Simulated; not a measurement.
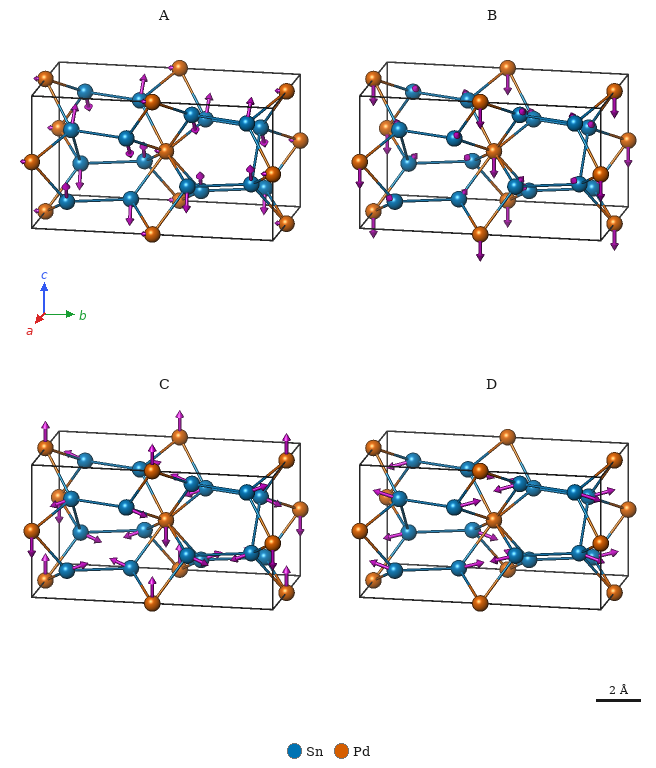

Four optical modes of a crystal of Sn₄Pd at the zone centre, in no order. Displacements are drawn as purple arrows; their common scale and sign are arbitrary. A ball-and-stick model of the conventional cell (2 times the calculation's cell), seen slightly off an axis. Lengths and directions refer to the drawn axes.

Theory: DFT LDA, scalar-relativistic, plane waves, PAW. Settings: plane-wave cutoff 420 eV; k-point mesh 6 × 6 × 6; occupations fermi dirac; smearing width 0.15 eV; no spin polarisation.

The frequencies depend somewhat on the k-mesh and the smearing.

Order them from the lowest to the highest frequency (imaginary ones first).

Answer. A (85 cm⁻¹), C (117 cm⁻¹), D (144 cm⁻¹), B (166 cm⁻¹). A, B₂u: The kinetic energy is shared as Sn 98 %, Pd 2 %. C, B₁g: Atoms of one kind move against one another, with no net shift of any sublattice; the kinetic energy is shared as Sn 74 %, Pd 26 %. D, A_g: The Pd atoms stay at rest; atoms of one kind move against one another, with no net shift of their sublattice. B, B₁u: The kinetic energy is shared as Pd 55 %, Sn 45 %. The crystal is metallic in this run.

The LDA phonon run behind this took 26 min on 2 threads of Intel Xeon 6975P-C (Granite Rapids), with a peak memory of 5.1 GiB. The command was `dft run input.yaml --threads 2 --pin off --max-ram 6144MiB --backend cpu --events-out ev --progress --plain --runs-dir out`. The host was shared with other jobs. The program was a development build.
